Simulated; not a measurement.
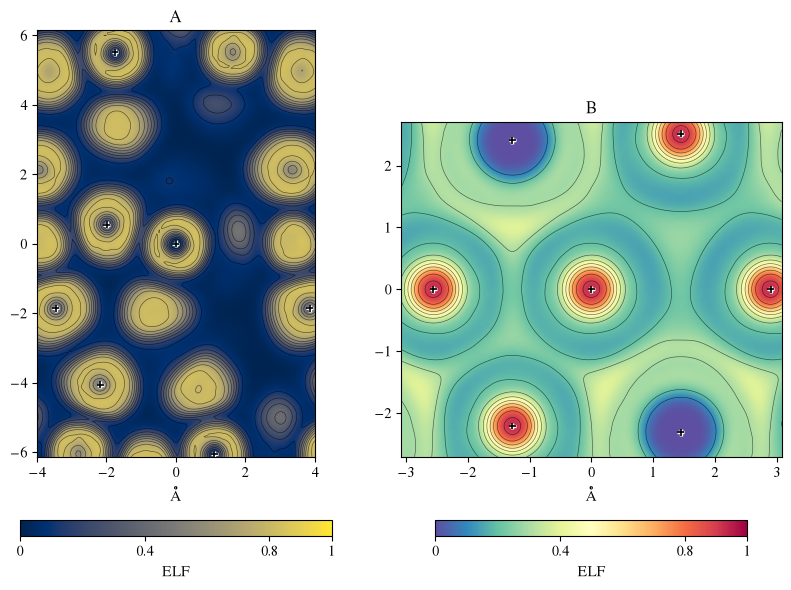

The electron localisation function of 2 systems, each on a plane through atoms (crosses mark nuclei in the plane).

These are results of DFT PBEsol, scalar-relativistic, plane waves, PAW, not measurements.

System 1: Cu3Sn, the (001) plane of the conventional cell. Space group P6₃/mmc; a cell that goes back to a database of computed crystals (as listed there, or changed since), not necessarily the ambient phase; computed without spin polarisation.

```xyz
8
Lattice="5.4539 0.0000 0.0000 -2.7269 4.7232 0.0000 0.0000 0.0000 4.2924" Properties=species:S:1:pos:R:3 pbc="T T T"
Cu   -1.4498    3.9858    3.2193
Cu    1.2772    0.7374    1.0731
Cu    2.7270    3.2484    1.0731
Cu    0.0000    1.4748    3.2193
Cu    1.4497    3.9858    3.2193
Cu    4.1767    0.7374    1.0731
Sn    0.0000    3.1488    1.0731
Sn    2.7270    1.5744    3.2193
```

System 2: ZrO2, the (101) plane of the calculation cell. Space group P2₁/c; a cell that goes back to a database of computed crystals (as listed there, or changed since), not necessarily the ambient phase.

```yaml
crystal:
  lattice:
    - [4.25119, 0.00000, 5.21492]
    - [-5.12822, 5.21127, 0.00739]
    - [-5.12822, -5.21127, 0.00739]
  atoms:
    - { symbol: Zr, position: [0.79061, 0.01228, 0.05552] }
    - { symbol: Zr, position: [0.79061, 0.51228, 0.55552] }
    - { symbol: Zr, position: [0.29061, 0.55552, 0.01228] }
    - { symbol: Zr, position: [0.29061, 0.05552, 0.51228] }
    - { symbol: Zr, position: [0.70939, 0.94448, 0.48772] }
    - { symbol: Zr, position: [0.70939, 0.44448, 0.98772] }
    - { symbol: Zr, position: [0.20939, 0.48772, 0.44448] }
    - { symbol: Zr, position: [0.20939, 0.98772, 0.94448] }
    - { symbol: O, position: [0.84124, 0.96732, 0.80389] }
    - { symbol: O, position: [0.84124, 0.46732, 0.30389] }
    - { symbol: O, position: [0.34124, 0.80389, 0.46732] }
    - { symbol: O, position: [0.34124, 0.30389, 0.96732] }
    - { symbol: O, position: [0.02034, 0.36334, 0.10561] }
    - { symbol: O, position: [0.02034, 0.86334, 0.60561] }
    - { symbol: O, position: [0.47966, 0.89439, 0.13666] }
    - { symbol: O, position: [0.47966, 0.39439, 0.63666] }
    - { symbol: O, position: [0.52034, 0.60561, 0.36334] }
    - { symbol: O, position: [0.52034, 0.10561, 0.86334] }
    - { symbol: O, position: [0.97966, 0.13666, 0.39439] }
    - { symbol: O, position: [0.97966, 0.63666, 0.89439] }
    - { symbol: O, position: [0.65876, 0.69611, 0.03268] }
    - { symbol: O, position: [0.65876, 0.19611, 0.53268] }
    - { symbol: O, position: [0.15876, 0.53268, 0.69611] }
    - { symbol: O, position: [0.15876, 0.03268, 0.19611] }
```

Match each panel to its system.

Panel A is system 2, ZrO2: the plane holds Zr and O. Zr–O (2.06 Å): the ELF peaks at about 0.85 in the valence shell of O, 0.6 Å from its nucleus, and drops to about 0.25 between the two atoms (no localised pair shows between them). Panel B is system 1, Cu3Sn: the plane holds Cu and Sn. Cu–Cu (2.55 Å): the ELF is about 0.20 at the midpoint (no shared electron pair shows on this line).

Wall times: PBEsol single point (24 atoms), 2.7 s on 4 threads; PBEsol cell relaxation (8 atoms), 71 s on 2 threads. They ran on Arm Neoverse V2. Launch command of the longer: `dft run input.yaml --threads 2 --pin off --max-ram 5120MiB --backend cpu --events-out ev --progress --plain --runs-dir out`. The times give a sense of scale, and aren't a controlled comparison. The hosts were shared, so the times are rough. The program was a development build.
